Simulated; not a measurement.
Cell and atoms:

```yaml
crystal:
  lattice:
    - [3.89999, 0.00000, 0.00000]
    - [0.00000, 3.89999, 0.00000]
    - [0.00000, 0.00000, 6.61849]
  atoms:
    - { symbol: In, position: [0.00000, 0.00000, 0.00000] }
    - { symbol: P, position: [0.00000, 0.50000, 0.25000] }
    - { symbol: In, position: [0.50000, 0.50000, 0.50000] }
    - { symbol: P, position: [0.50000, 0.00000, 0.75000] }
```

### What crystal do these data define?

Chemical formula InP. Space group: I-4m2 (No. 119). Lattice: body-centred tetragonal. In the cell are 2 In, 2 P, which makes 2 formula units. Each In atom has four P in a distorted tetrahedral arrangement at 2.56 Å around it. Each P has four In in a distorted tetrahedral arrangement at 2.56 Å. The bonds build a three-dimensional framework.

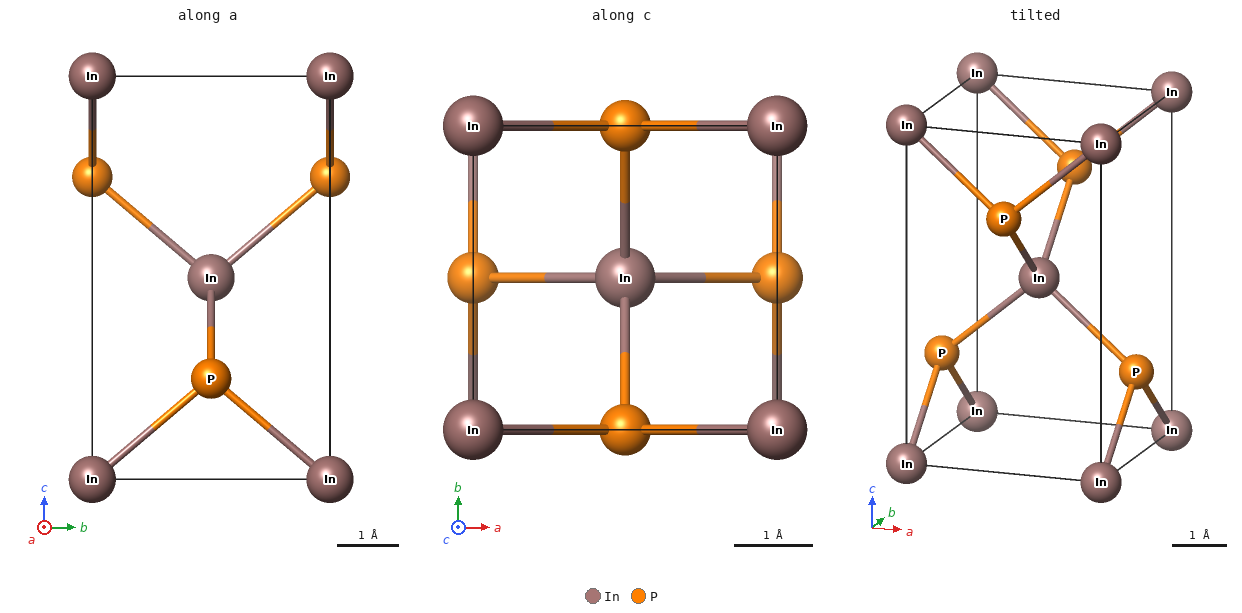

An orthographic ball-and-stick view of the structure, along the a axis, along the c axis and slightly off an axis. One conventional unit cell is framed, with atoms on its boundary repeated. Colours: indium brown, phosphorus orange.

The structure was taken from a structure as deposited in the Crystallography Open Database. The cell was then strained or its atoms displaced on purpose. The program was used for an electronic-structure calculation on it.

The r2SCAN single point behind this (2 atoms in its input) took 14 s of wall time on one thread of Arm Neoverse V2, with a peak memory of 0.52 GiB. The command was `dft run input.yaml --threads 1 --pin off --max-ram 2560MiB --backend cpu --events-out ev --progress --plain --runs-dir out`. The host was shared with other jobs. The program was a development build.
